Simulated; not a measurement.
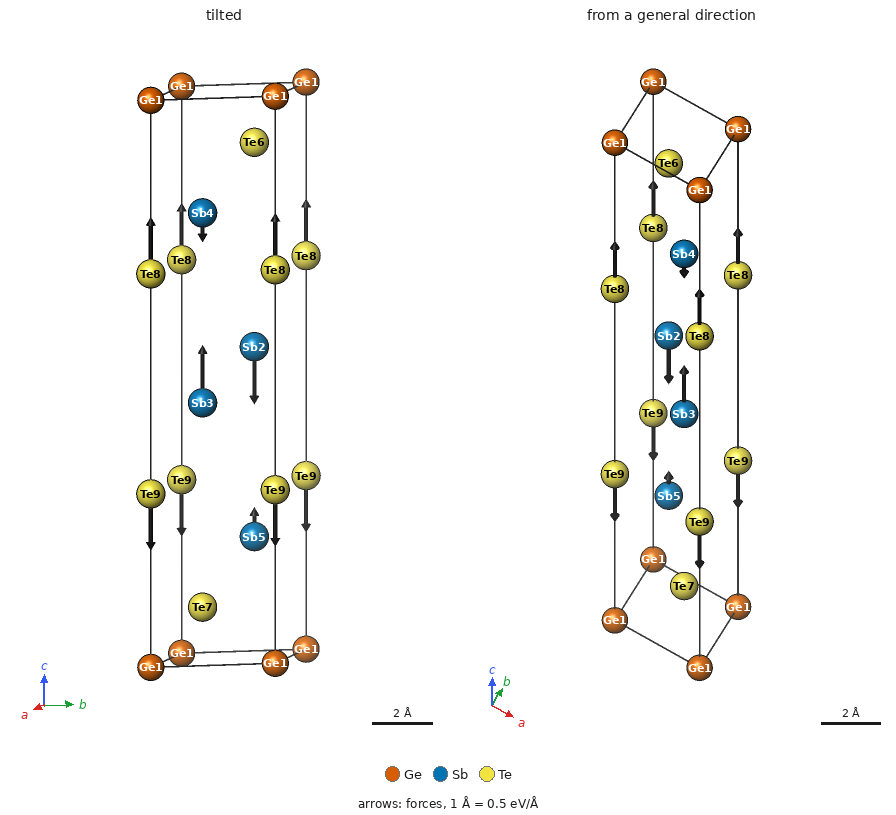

Structure drawing (spheres-only), viewed slightly off an axis and from a general direction. Lines trace the edges of the simulation cell. The arrows are the computed forces on the atoms.

System: GeSb4Te4. Method: DFT PBE, scalar-relativistic, plane waves, PAW; E_cut = 420 eV, Brillouin-zone sampling on a 12×12×2 mesh, Gaussian smearing of 0.03 eV, no spin polarisation.

Are the forces small enough to call this converged?

No. The atoms still feel forces of up to about 0.74 eV/Å, far above a usual threshold of 0.01 to 0.03 eV/Å.

The structure was taken from a structure listed in the Materials Project. The cell was then strained or its atoms displaced on purpose. An electronic-structure calculation with the program was run on it.

Timing: the PBE single point behind this (9 atoms in its input) took 26 s of wall time on 2 threads of Arm Neoverse V2, with a peak memory of 1.1 GiB. The host was shared, so the time is rough. The program was a development build.
